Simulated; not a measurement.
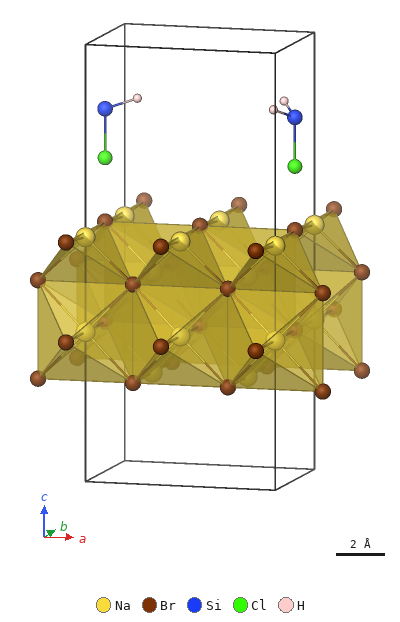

Fig. 1: The starting structure (polyhedral view of the cell of the calculation, with the vacuum cut short, seen slightly off an axis; polyhedra are completed across the faces of the cell). An atom can appear more than once, as a periodic image.

Geometry relaxation, with input and output: Na₈SiH₃Br₈Cl (part 1 of 3)

- system: Na₈SiH₃Br₈Cl (slab, 21 atoms in the cell)
- method: DFT PBE+D3(BJ), scalar-relativistic, plane waves, PAW, no spin polarisation

The structure derives from an entry of the Crystallography Open Database. The input holds or restrains some coordinates. Forces given for the steps count only the free coordinates. It belongs to a series of runs on one base structure; here: 1 SiH3Cl a cell, upright, over a top Br site.

Output
```
Engine: dft, aarch64-unknown-linux-gnu
Pseudopotentials: kind: paw
Pseudopotential: Na, paw, valence charge 9, recommended cutoff 420 eV (normal), Na.paw
Pseudopotential: Br, paw, valence charge 7, recommended cutoff 420 eV (normal), Br.paw
Pseudopotential: Si, paw, valence charge 4, recommended cutoff 420 eV (normal), Si.paw
Pseudopotential: Cl, paw, valence charge 7, recommended cutoff 420 eV (normal), Cl.paw
Pseudopotential: H, paw, valence charge 1, recommended cutoff 420 eV (normal), H.paw
Functional definition: PBE
  parameter kappa = 0.804
  parameter beta = 0.06672455060314922
  exchange = pbe_x(kappa = kappa, mu = beta*pi^2/3)
  correlation = pbe_c(beta = beta)
Crystal: 21 atoms, lattice volume = 1319.037 Å³
Basis set: ecut = 420 eV, 25681 PW (Γ), exchange–correlation on 120×80×360 points (8 copies of the dense FFT grid, shifted against one another)
Bands: 92, of which v1, the nominal top of the filled ones, is band 71 counted from 1 (70 counted from 0)
Symmetry: 1 space group operations
Space group: P1 (ITA 1), of the structure as read, at distance tolerance 1.1e-4 Å
k-points: 4 of 6 (time reversal used)
Non-local potential: Na, projectors of the file, l = 0: 3, l = 1: 2, l = 2: 1
Non-local potential: Br, projectors of the file, l = 0: 2, l = 1: 2, l = 2: 2
Non-local potential: Si, projectors of the file, l = 0: 2, l = 1: 2, l = 2: 2
Non-local potential: Cl, projectors of the file, l = 0: 2, l = 1: 2, l = 2: 2
Non-local potential: H, projectors of the file, l = 0: 2, l = 1: 1
PAW form: soft (Blöchl's): semilocal exchange-correlation on the pseudo side does not see the compensation charge
PAW one-centre angular grid: Na, 110 points (default); XC on 64 Gauss nodes
PAW one-centre angular grid: Br, 110 points (default); XC on 64 Gauss nodes
PAW one-centre angular grid: Si, 110 points (default); XC on 64 Gauss nodes
PAW one-centre angular grid: Cl, 110 points (default); XC on 64 Gauss nodes
PAW one-centre angular grid: H, 110 points (default); XC on 64 Gauss nodes
Initial density: superposition of atomic densities (neutral atoms: chi_scale 0, normalization atom), corrected by the library's trained network
Initial wavefunctions: pseudopotential atomic-orbital guess
Functional: x = pbe(κ = 0.804, μ = 0.2195149727645171), c = pbe(β = 0.06672455060314922)
SCF iter   1: F=—  HF=-35947.297585 eV  |F-HF|=—  |Δ(HF+E_count)|=         —  Δρ=8.24e-4  dr2=2.58e-2  ethr=1.77e-3  p=-0.090 e·Å  D=-1.24e-2 V/Å  ΔV_dip=0.33 eV  dr2_dipole=3.84e-4  V_vac-E_F(+/−)=4.08/3.75 eV  ⟨swp⟩=8.5  Hψ=1725  notcnv=0  defer=22
efield: sawtooth ramp at fractional position 0.9953 (placed from the atoms, in the widest stretch of the axis that holds none; the zero of the levels goes with the place), width 0.0400; the density the first Hamiltonian is built on has a dipole p = -0.090 e·Å; the dipole correction subtracts the counter field D = -1.24e-2 V/Å, which shifts the + side's vacuum level by +0.33 eV against the − side's; the planar-averaged density in the ramp window peaks in size at 1.4e-5 e/Å³
preconditioner: auto → Resta (q_TF=auto, 1.882 Å⁻¹)  ε∞=1.8  [insulator: Δε(μ)=3.536 eV  Ē_g=10.153 eV  σ=0.050 eV  W_gap=1.00  n_scr=146 (ndim 8)  ℏωp=8.9 eV  f_vac=0.594  D(μ)=0.00/eV (n_scr^D=0)  ε∞_Penn≈1.8  vacuum switching on, ρ_ref=7.5e-3 e/Å³]
SCF iter   2: F=—  HF=-35947.295448 eV  |F-HF|=—  |Δ(HF+E_count)|=   2.14e-3  Δρ=4.12e-4  dr2=3.17e-3  ethr=1.82e-5  p=-0.059 e·Å  D=-8.06e-3 V/Å  ΔV_dip=0.22 eV  dr2_dipole=3.35e-5  V_vac-E_F(+/−)=3.97/3.75 eV  ⟨swp⟩=2.5  Hψ=700  notcnv=0  defer=63
SCF iter   3: F=—  HF=-35947.297212 eV  |F-HF|=—  |Δ(HF+E_count)|=   1.76e-3  Δρ=1.49e-4  dr2=3.76e-4  ethr=2.23e-6  p=-0.047 e·Å  D=-6.44e-3 V/Å  ΔV_dip=0.17 eV  dr2_dipole=3.14e-7  V_vac-E_F(+/−)=3.92/3.75 eV  ⟨swp⟩=2.2  Hψ=483  notcnv=0  defer=63
SCF iter   4: F=—  HF=-35947.297637 eV  |F-HF|=—  |Δ(HF+E_count)|=   4.25e-4  Δρ=4.35e-5  dr2=2.52e-5  ethr=2.65e-7  p=-0.045 e·Å  D=-6.15e-3 V/Å  ΔV_dip=0.17 eV  dr2_dipole=9.05e-8  V_vac-E_F(+/−)=3.91/3.74 eV  ⟨swp⟩=2.0  Hψ=526  notcnv=0  defer=63
iter 5 did not close the SCF: its close was put off for the readings that it lacked (scf_convergence_deferred on its scf_iter line)
SCF iter   5: F=-35947.297671 eV  HF=-35947.297671 eV  |F-HF|=2.37e-7  |Δ(HF+E_count)|=   3.39e-5  Δρ=1.23e-5  dr2=3.10e-6  ethr=1.77e-8  p=-0.046 e·Å  D=-6.29e-3 V/Å  ΔV_dip=0.17 eV  dr2_dipole=7.07e-9  V_vac-E_F(+/−)=3.91/3.74 eV  ⟨swp⟩=2.0  Hψ=459  notcnv=0  defer=63
SCF iter   6: F=-35947.297672 eV  HF=-35947.297672 eV  |F-HF|=1.13e-7  |Δ(HF+E_count)|=   8.75e-7  Δρ=3.65e-6  dr2=2.46e-7  ethr=2.18e-9  p=-0.046 e·Å  D=-6.27e-3 V/Å  ΔV_dip=0.17 eV  dr2_dipole=4.91e-9  V_vac-E_F(+/−)=3.91/3.74 eV  ⟨swp⟩=26.5  Hψ=3860  notcnv=0
SCF 1 converged in 6 iterations: F = -35947.297672 eV  dr2 = 2.46e-7
  greatest PAW one-centre occupation: 0.999 electrons in one spin orbital (limit 2), on the Na atom at site 13 (counted from 0), in its partial waves of l = 0
relax step   1: F+E_penalty+E_count = -35947.29767219 eV  Δ(F+E_penalty+E_count) = +0.000e0 eV  max|allowed force component| = 1.771e0 eV/Å  Δτ_max = 0.0000 Å  (6 SCF iters, dr2 threshold 4.00e-5 eV, accepted)
Initial density: handed on by an earlier stage of this run
Initial wavefunctions: those handed on with the density
iter 1 solved again at ethr=5.35e-5 eV; its pass at ethr=3.10e-3 eV (dr2=7.60e-2 eV) is discarded
SCF iter   1: F=—  HF=-35947.618923 eV  |F-HF|=—  |Δ(HF+E_count)|=         —  Δρ=2.41e-3  dr2=7.66e-2  ethr=5.35e-5  p=-0.046 e·Å  D=-6.27e-3 V/Å  ΔV_dip=0.17 eV  dr2_dipole=3.78e-3  V_vac-E_F(+/−)=3.91/3.74 eV  ⟨swp⟩=2.0  Hψ=1312  notcnv=0  defer=65
efield: sawtooth ramp at fractional position 0.9953 (handed on by an earlier solve), width 0.0400; the density the first Hamiltonian is built on has a dipole p = -0.046 e·Å; the dipole correction subtracts the counter field D = -6.27e-3 V/Å, which shifts the + side's vacuum level by +0.17 eV against the − side's; the planar-averaged density in the ramp window peaks in size at 2.4e-6 e/Å³
preconditioner: auto → Resta (q_TF=auto, 1.882 Å⁻¹)  ε∞=1.8  [insulator: Δε(μ)=3.552 eV  Ē_g=10.100 eV  σ=0.050 eV  W_gap=1.00  n_scr=146 (ndim 8)  ℏωp=8.9 eV  f_vac=0.592  D(μ)=0.00/eV (n_scr^D=0)  ε∞_Penn≈1.8  vacuum switching on, ρ_ref=7.4e-3 e/Å³]
SCF iter   2: F=—  HF=-35947.600107 eV  |F-HF|=—  |Δ(HF+E_count)|=   1.88e-2  Δρ=1.15e-3  dr2=1.11e-2  ethr=5.35e-5  p=0.039 e·Å  D=5.28e-3 V/Å  ΔV_dip=-0.14 eV  dr2_dipole=1.19e-4  V_vac-E_F(+/−)=3.62/3.77 eV  ⟨swp⟩=2.5  Hψ=480  notcnv=0  defer=65
SCF iter   3: F=—  HF=-35947.598676 eV  |F-HF|=—  |Δ(HF+E_count)|=   1.43e-3  Δρ=3.00e-4  dr2=8.20e-4  ethr=7.82e-6  p=0.064 e·Å  D=8.84e-3 V/Å  ΔV_dip=-0.24 eV  dr2_dipole=4.32e-5  V_vac-E_F(+/−)=3.53/3.76 eV  ⟨swp⟩=2.0  Hψ=549  notcnv=0  defer=65
SCF iter   4: F=-35947.598706 eV  HF=-35947.598714 eV  |F-HF|=8.42e-6  |Δ(HF+E_count)|=   3.85e-5  Δρ=4.92e-5  dr2=3.87e-5  ethr=7.04e-8  p=0.078 e·Å  D=1.07e-2 V/Å  ΔV_dip=-0.29 eV  dr2_dipole=2.59e-6  V_vac-E_F(+/−)=3.48/3.77 eV  ⟨swp⟩=24.0  Hψ=3998  notcnv=0
SCF 2 converged in 4 iterations: F = -35947.598706 eV  dr2 = 3.87e-5
[... from here on the iterations of each SCF are left out, up to the last one ...]
relax step   2: F+E_penalty+E_count = -35947.59870602 eV  Δ(F+E_penalty+E_count) = -3.010e-1 eV  max|allowed force component| = 3.605e-1 eV/Å  Δτ_max = 0.1956 Å  (4 SCF iters, dr2 threshold 1.00e-4 eV, accepted)
efield: sawtooth ramp at fractional position 0.9953 (handed on by an earlier solve), width 0.0400; the density the first Hamiltonian is built on has a dipole p = 0.078 e·Å; the dipole correction subtracts the counter field D = 1.07e-2 V/Å, which shifts the + side's vacuum level by -0.29 eV against the − side's; the planar-averaged density in the ramp window peaks in size at 4.6e-6 e/Å³
preconditioner: auto → Resta (q_TF=auto, 1.882 Å⁻¹)  ε∞=1.8  [insulator: Δε(μ)=3.504 eV  Ē_g=9.986 eV  σ=0.050 eV  W_gap=1.00  n_scr=146 (ndim 8)  ℏωp=8.9 eV  f_vac=0.591  D(μ)=0.00/eV (n_scr^D=0)  ε∞_Penn≈1.8  vacuum switching on, ρ_ref=7.2e-3 e/Å³]
SCF 3 converged in 6 iterations: F = -35947.685659 eV  dr2 = 5.28e-7
relax step   3: F+E_penalty+E_count = -35947.68565913 eV  Δ(F+E_penalty+E_count) = -8.695e-2 eV  max|allowed force component| = 1.645e-1 eV/Å  Δτ_max = 0.1947 Å  (6 SCF iters, dr2 threshold 8.12e-6 eV, accepted)
efield: sawtooth ramp at fractional position 0.9953 (handed on by an earlier solve), width 0.0400; the density the first Hamiltonian is built on has a dipole p = 0.059 e·Å; the dipole correction subtracts the counter field D = 8.08e-3 V/Å, which shifts the + side's vacuum level by -0.22 eV against the − side's; the planar-averaged density in the ramp window peaks in size at 4.4e-6 e/Å³
preconditioner: auto → Resta (q_TF=auto, 1.882 Å⁻¹)  ε∞=1.8  [insulator: Δε(μ)=3.521 eV  Ē_g=9.990 eV  σ=0.050 eV  W_gap=1.00  n_scr=146 (ndim 8)  ℏωp=8.9 eV  f_vac=0.589  D(μ)=0.00/eV (n_scr^D=0)  ε∞_Penn≈1.8  vacuum switching on, ρ_ref=7.2e-3 e/Å³]
SCF 4 converged in 8 iterations: F = -35947.720019 eV  dr2 = 1.69e-9
relax step   4: F+E_penalty+E_count = -35947.72001856 eV  Δ(F+E_penalty+E_count) = -3.436e-2 eV  max|allowed force component| = 7.169e-2 eV/Å  Δτ_max = 0.1909 Å  (8 SCF iters, dr2 threshold 1.69e-6 eV, accepted)
efield: sawtooth ramp at fractional position 0.9953 (handed on by an earlier solve), width 0.0400; the density the first Hamiltonian is built on has a dipole p = 0.054 e·Å; the dipole correction subtracts the counter field D = 7.43e-3 V/Å, which shifts the + side's vacuum level by -0.20 eV against the − side's; the planar-averaged density in the ramp window peaks in size at 2.6e-6 e/Å³
preconditioner: auto → Resta (q_TF=auto, 1.882 Å⁻¹)  ε∞=1.8  [insulator: Δε(μ)=3.527 eV  Ē_g=9.985 eV  σ=0.050 eV  W_gap=1.00  n_scr=146 (ndim 8)  ℏωp=8.9 eV  f_vac=0.588  D(μ)=0.00/eV (n_scr^D=0)  ε∞_Penn≈1.8  vacuum switching on, ρ_ref=7.2e-3 e/Å³]
SCF 5 converged in 9 iterations: F = -35947.738747 eV  dr2 = 2.81e-10
relax step   5: F+E_penalty+E_count = -35947.73874748 eV  Δ(F+E_penalty+E_count) = -1.873e-2 eV  max|allowed force component| = 7.903e-2 eV/Å  Δτ_max = 0.1958 Å  (9 SCF iters, accepted)
efield: sawtooth ramp at fractional position 0.9953 (handed on by an earlier solve), width 0.0400; the density the first Hamiltonian is built on has a dipole p = 0.061 e·Å; the dipole correction subtracts the counter field D = 8.43e-3 V/Å, which shifts the + side's vacuum level by -0.23 eV against the − side's; the planar-averaged density in the ramp window peaks in size at 2.4e-6 e/Å³
preconditioner: auto → Resta (q_TF=auto, 1.882 Å⁻¹)  ε∞=1.8  [insulator: Δε(μ)=3.523 eV  Ē_g=9.975 eV  σ=0.050 eV  W_gap=1.00  n_scr=146 (ndim 8)  ℏωp=8.9 eV  f_vac=0.586  D(μ)=0.00/eV (n_scr^D=0)  ε∞_Penn≈1.8  vacuum switching on, ρ_ref=7.2e-3 e/Å³]
SCF 6 converged in 9 iterations: F = -35947.745644 eV  dr2 = 2.89e-10
relax step   6: F+E_penalty+E_count = -35947.74564396 eV  Δ(F+E_penalty+E_count) = -6.896e-3 eV  max|allowed force component| = 1.810e-2 eV/Å  Δτ_max = 0.1871 Å  (9 SCF iters, accepted)
SCF iter   1: F=—  HF=-35947.750785 eV  |F-HF|=—  |Δ(HF+E_count)|=         —  Δρ=1.92e-3  dr2=2.98e-2  ethr=2.03e-4  p=0.064 e·Å  D=8.78e-3 V/Å  ΔV_dip=-0.24 eV  dr2_dipole=1.10e-4  V_vac-E_F(+/−)=3.52/3.75 eV  ⟨swp⟩=4.2  Hψ=681  notcnv=0  defer=61
efield: sawtooth ramp at fractional position 0.9953 (handed on by an earlier solve), width 0.0400; the density the first Hamiltonian is built on has a dipole p = 0.064 e·Å; the dipole correction subtracts the counter field D = 8.78e-3 V/Å, which shifts the + side's vacuum level by -0.24 eV against the − side's; the planar-averaged density in the ramp window peaks in size at 2.7e-6 e/Å³
preconditioner: auto → Resta (q_TF=auto, 1.882 Å⁻¹)  ε∞=1.8  [insulator: Δε(μ)=3.524 eV  Ē_g=9.991 eV  σ=0.050 eV  W_gap=1.00  n_scr=146 (ndim 8)  ℏωp=8.9 eV  f_vac=0.587  D(μ)=0.00/eV (n_scr^D=0)  ε∞_Penn≈1.8  vacuum switching on, ρ_ref=7.2e-3 e/Å³]
SCF iter   2: F=—  HF=-35947.746155 eV  |F-HF|=—  |Δ(HF+E_count)|=   4.63e-3  Δρ=9.18e-4  dr2=5.91e-3  ethr=2.10e-5  p=0.047 e·Å  D=6.51e-3 V/Å  ΔV_dip=-0.17 eV  dr2_dipole=1.43e-5  V_vac-E_F(+/−)=3.57/3.75 eV  ⟨swp⟩=2.0  Hψ=486  notcnv=0  defer=61
SCF iter   3: F=—  HF=-35947.745755 eV  |F-HF|=—  |Δ(HF+E_count)|=   4.00e-4  Δρ=1.41e-4  dr2=3.07e-4  ethr=4.16e-6  p=0.067 e·Å  D=9.17e-3 V/Å  ΔV_dip=-0.25 eV  dr2_dipole=1.38e-5  V_vac-E_F(+/−)=3.51/3.75 eV  ⟨swp⟩=2.0  Hψ=340  notcnv=0  defer=61
SCF iter   4: F=—  HF=-35947.745722 eV  |F-HF|=—  |Δ(HF+E_count)|=   3.35e-5  Δρ=3.42e-5  dr2=2.14e-5  ethr=2.16e-7  p=0.062 e·Å  D=8.53e-3 V/Å  ΔV_dip=-0.23 eV  dr2_dipole=2.58e-6  V_vac-E_F(+/−)=3.52/3.75 eV  ⟨swp⟩=3.0  Hψ=459  notcnv=0  defer=61
SCF iter   5: F=—  HF=-35947.746126 eV  |F-HF|=—  |Δ(HF+E_count)|=   4.04e-4  Δρ=9.33e-6  dr2=8.13e-7  ethr=1.50e-8  p=0.065 e·Å  D=8.85e-3 V/Å  ΔV_dip=-0.24 eV  dr2_dipole=4.50e-10  V_vac-E_F(+/−)=3.51/3.75 eV  ⟨swp⟩=2.2  Hψ=586  notcnv=0  defer=61
iter 6 did not close the SCF: its close was put off until two iterations running show no level that it waits for move by more than its bar (scf_convergence_deferred on its scf_iter line)
SCF iter   6: F=-35947.746127 eV  HF=-35947.746127 eV  |F-HF|=8.06e-9  |Δ(HF+E_count)|=   1.21e-6  Δρ=2.51e-6  dr2=8.12e-8  ethr=7.04e-11  p=0.064 e·Å  D=8.85e-3 V/Å  ΔV_dip=-0.24 eV  dr2_dipole=2.37e-9  V_vac-E_F(+/−)=3.51/3.75 eV  ⟨swp⟩=21.2  Hψ=3150  notcnv=0
iter 7 did not close the SCF: its close was put off until two iterations running show no level that it waits for move by more than its bar (scf_convergence_deferred on its scf_iter line)
SCF iter   7: F=-35947.746127 eV  HF=-35947.746127 eV  |F-HF|=1.28e-9  |Δ(HF+E_count)|=   4.24e-8  Δρ=4.85e-7  dr2=3.44e-9  ethr=5.72e-11  p=0.065 e·Å  D=8.85e-3 V/Å  ΔV_dip=-0.24 eV  dr2_dipole=2.02e-10  V_vac-E_F(+/−)=3.51/3.75 eV  ⟨swp⟩=9.8  Hψ=2450  notcnv=0
SCF iter   8: F=-35947.746127 eV  HF=-35947.746127 eV  |F-HF|=2.76e-10  |Δ(HF+E_count)|=   2.61e-9  Δρ=1.36e-7  dr2=5.61e-10  ethr=2.42e-12  p=0.065 e·Å  D=8.85e-3 V/Å  ΔV_dip=-0.24 eV  dr2_dipole=5.55e-11  V_vac-E_F(+/−)=3.51/3.75 eV  ⟨swp⟩=8.0  Hψ=1960  notcnv=0
SCF 7 converged in 8 iterations: F = -35947.746127 eV  dr2 = 5.61e-10
relax step   7: F+E_penalty+E_count = -35947.74612723 eV  Δ(F+E_penalty+E_count) = -4.833e-4 eV  max|allowed force component| = 1.169e-2 eV/Å  Δτ_max = 0.0523 Å  (8 SCF iters, accepted)
```

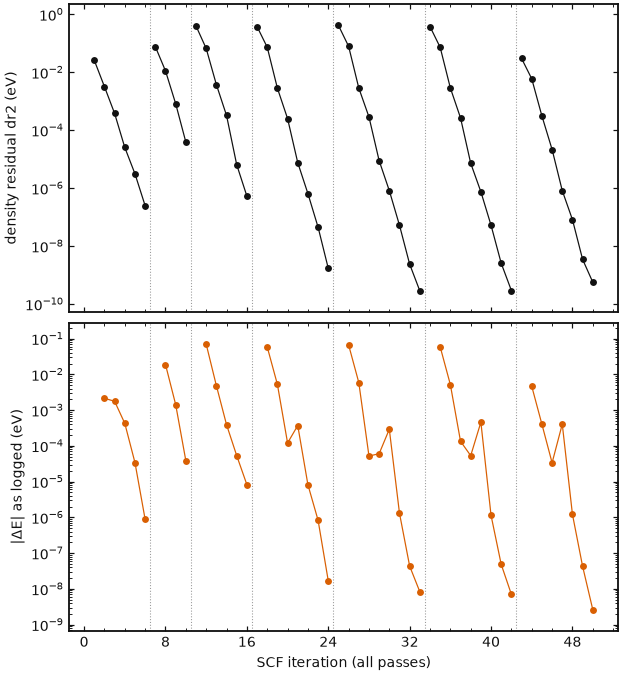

Fig. 2: Convergence of the self-consistent field: density residual dr2 and size of the energy change against the SCF iteration. The dotted lines part the SCF passes of the relaxation: geometry steps, rejected trials and re-solves on a re-selected basis. The 7 passes take 4 to 9 iterations each, 50 in all.

Cost: the PBE+D3(BJ) relaxation behind this (21 atoms in its input) needed 2.8 min of wall time on 4 threads of Arm Neoverse V1, with a peak memory of 2.1 GiB. Command: `dft run input.yaml --threads 4 --pin off --max-ram 10240MiB --backend cpu --events-out ev --progress --plain --runs-dir out`. The host was shared, so the time is rough. The program was a development build.
